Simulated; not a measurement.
## AgB$_{2}$ (P6/mmm): the states at the Fermi level

Input

```yaml
crystal:
  lattice:
    - [3.0, 0.0, 0.0]
    - [-1.5, 2.59807621, 0.0]
    - [0.0, 0.0, 3.24]
  atoms:
    - { symbol: Ag, position: [0.0, 0.0, 0.0] }
    - { symbol: B, position: [0.33333333, 0.66666667, 0.5] }
    - { symbol: B, position: [0.66666667, 0.33333333, 0.5] }
basis:
  ecutwfc: 420
kpoints:
  mp_grid: { grid: [18, 18, 12] }
hamiltonian:
  xc: pbe
scf:
  occupations: { method: gaussian, width: 0.05 }
output:
  forces: true
  eigenvalues: true
  eigenstates:
    nscf_kmesh: { grid: [30, 30, 24] }
    top_band: c6
    de_dk: true
    localisation: true
  stress: true
checkpoint:
  write: ck
  compress: false
  write_wavefunctions: false
  write_every: 100000
```

Launched as:

```sh
dft run input.yaml --threads 1 --pin off --max-ram 3072MiB --backend cpu --events-out ev --progress --plain --runs-dir out
```

The calculation used an electronic-structure code, DFT PBE, scalar-relativistic, plane waves, PAW; levels and slopes on a dense k mesh at the converged density. No spin polarisation. Mesh 30×30×24, interpolated with the band slopes. Cell and positions as given, without relaxation (residual pressure 54 GPa). Sheets, masses and frequencies are those of this strained cell.

## 1. The sheets

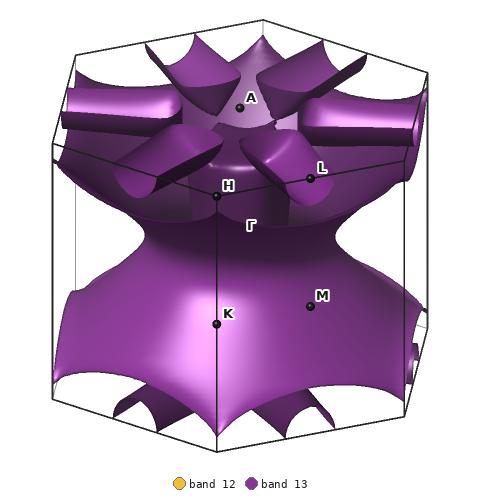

Fermi surface of this crystal. Each colour is one band. The brighter face of a sheet looks towards empty states.

Question: What does each sheet look like, and where are the electron and hole pockets?

Answer: Two bands cross the Fermi level; this is a three-dimensional metal. One further band (14) crosses it only in tiny pockets, up to 266 meV deep, and is left out of the picture of the sheets.

Band 12: one hole pocket centred at Γ (2.6 % of the zone).
Band 13: one hole pocket centred at Γ (5.1 % of the zone), three hole pockets centred at L (each 2.3 % of the zone) and an open sheet between a filled part that runs through the repeated zones in all directions and an empty one that does so in two.
A pocket cut by a face of the zone is counted once with the part on the opposite face.
The shape of the surface of band 13 changes its kind within 0.04 eV of this level, so small parts may appear, vanish, join or separate.

## 2. Cuts and bands

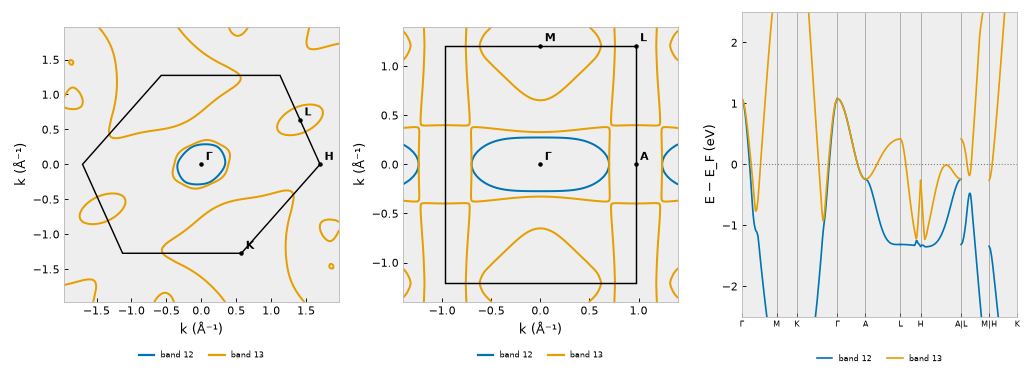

This crystal: cuts through the Fermi surface in the plane through Γ, H and L and the plane through Γ, A and M, and the bands that cross the Fermi level.

Question: Give each band's level at the labelled points, in eV from the Fermi level.

Answer:
```csv
band,Γ,A,K,H,M,L
band 12,+1.08,−0.24,below,−1.34,below,−1.31
band 13,+1.08,−0.24,above,−0.27,above,+0.42
```

Negative values are filled states; "above" and "below" lie outside the plotted window.

## 3. Speeds

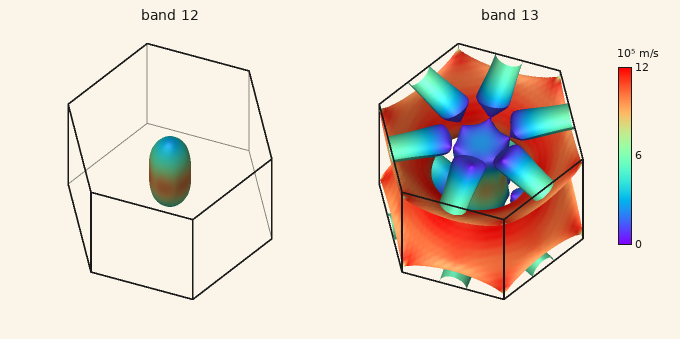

Fermi surface of this crystal, coloured by the Fermi speed.

Question: Give the range and mean of the Fermi speed for each band.

Answer: Band 12: 2.9 to 9.6 × 10⁵ m/s over most of the sheet, 6.2 × 10⁵ m/s on average over states. Band 13: 0.95 to 12 × 10⁵ m/s over most of the sheet, 3.7 × 10⁵ m/s on average over states.

Question: Which of these bands adds most to the density of states at the Fermi level?

Answer: Band 13, with 1.8 of 1.9 states/eV per cell.

Spin-orbit coupling is left out; with Ag it can split, shift or remove sheets. Necks and pockets thinner than about two mesh steps aren't resolved, so separate pockets may in truth be joined.

Cost: 18 s on 1 thread of Intel(R) Xeon(R) Platinum 8488C (Sapphire Rapids), on a shared host, peak memory 0.58 GiB.
